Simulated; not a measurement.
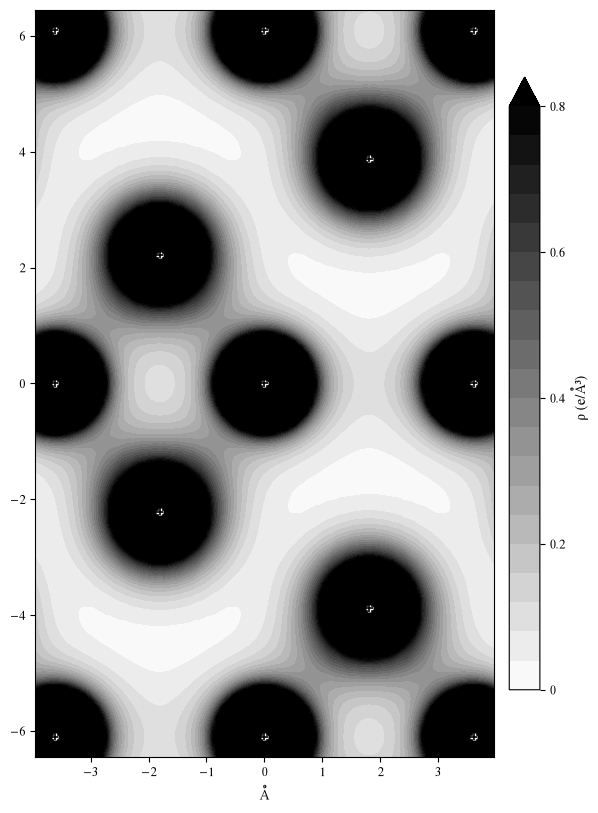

The valence electron density on a plane through atoms (crosses mark nuclei in the plane).

Computed with an electronic-structure code, DFT PBE, scalar-relativistic, plane waves, PAW.

Candidates:
A. InTe, a = 8.63 Å, b = 8.63 Å, c = 7.23 Å, α = 90.00°, β = 90.00°, γ = 90.00°. Space group I4/mcm; a cell that goes back to a database of computed crystals (as listed there, or changed since), not necessarily the ambient phase.
B. Ge, a = 5.76 Å, b = 5.76 Å, c = 5.76 Å, α = 90.00°, β = 90.00°, γ = 90.00°. Space group Fd-3m.
C. Ga2O3, a = 5.06 Å, b = 5.06 Å, c = 13.62 Å, α = 90.00°, β = 90.00°, γ = 120.00°. Space group R-3c.

> Which candidate gave the map?

Candidate A: InTe on the (110) plane of the conventional cell, which holds In and Te. In–Te (2.86 Å): ρ at the midpoint is about 0.34 e/Å³.

Timing: 3 timed runs behind this (inputs of 2 to 10 atoms) took 4 to 86 s of wall time each, on 2 to 4 threads of various Arm Neoverse and Intel Xeon processors. The hosts were shared, and the program was a development build.
